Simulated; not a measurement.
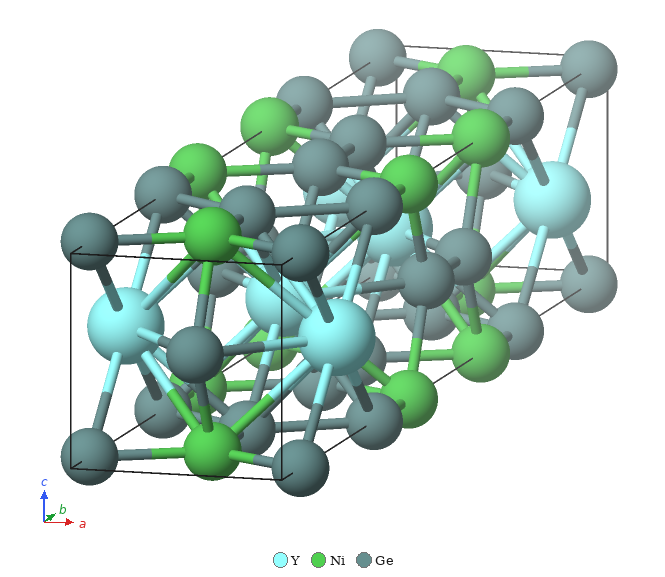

Shown here is a ball-and-stick view of the crystal, taken slightly off an axis. The lines enclose the conventional unit cell; boundary atoms appear with their images. Cell: a = 4.05 Å, b = 21.42 Å, c = 4.04 Å, α = 90.00°, β = 90.00°, γ = 90.00°.

The structure comes from a structure listed in the Materials Project. Earlier steps of the study, as a rule a relaxation of our own, may have changed the cell and positions, so they can lie some per cent off the listed ones. A calculation with the program used it as input.

### What can be read from this drawing?

The solid is YNiGe$_{3}$. Space group Cmmm (No. 65), lattice base-centred orthorhombic. Cell content 4 Y, 4 Ni, 12 Ge; Z = 4. About every Y there are ten Ge and four Ni (about 3.0 to 3.2 Å to Ge, 3.1 Å to Ni). The coordination shell of Ni holds five Ge and four Y (about 2.3 Å to Ge, 3.1 Å to Y). The bonds build a three-dimensional framework.

Results below were computed with DFT PBEsol, scalar-relativistic, plane waves, PAW; the settings were a cutoff energy of 420 eV, k-points about 0.16 Å⁻¹ apart, Gaussian smearing of 0.1 eV, no spin polarisation (a spin-restricted run, not always the ground state).

### Does it come out as a metal, or with a gap?

No gap: in this calculation bands cross the Fermi level.

### List the Bader charges.

Y +1.54 e; Ni -0.59 e; Ge -0.80 to -0.07 e.

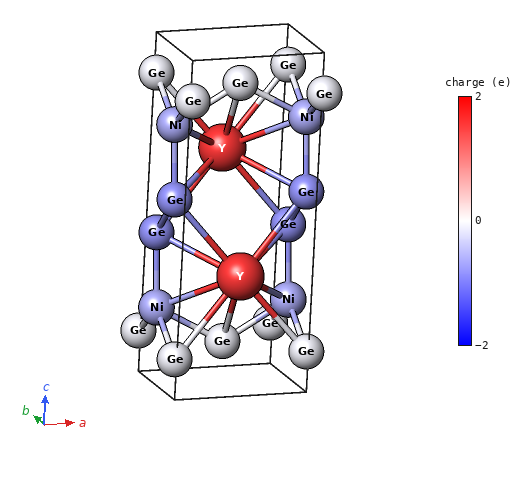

The atoms coloured by those charges. The run's cell of 10 atoms is drawn in a reduced setting, so axes and origin can differ from the first picture.

### Is the structure in equilibrium?

Yes. All forces vanish to within 0.01 eV/Å. The pressure is 0.0 GPa, close to zero.

A run of the PBEsol single point behind this (10 atoms in its input) took 8.4 min of wall time on 2 threads of Intel Xeon Platinum 8259CL (Skylake/Cascade Lake), with a peak memory of 4.4 GiB. Command: `dft run input.yaml --threads 2 --pin off --max-ram 5120MiB --backend cpu --events-out ev --progress --plain --runs-dir out`. The host was shared, so the time is rough. The program was a development build.
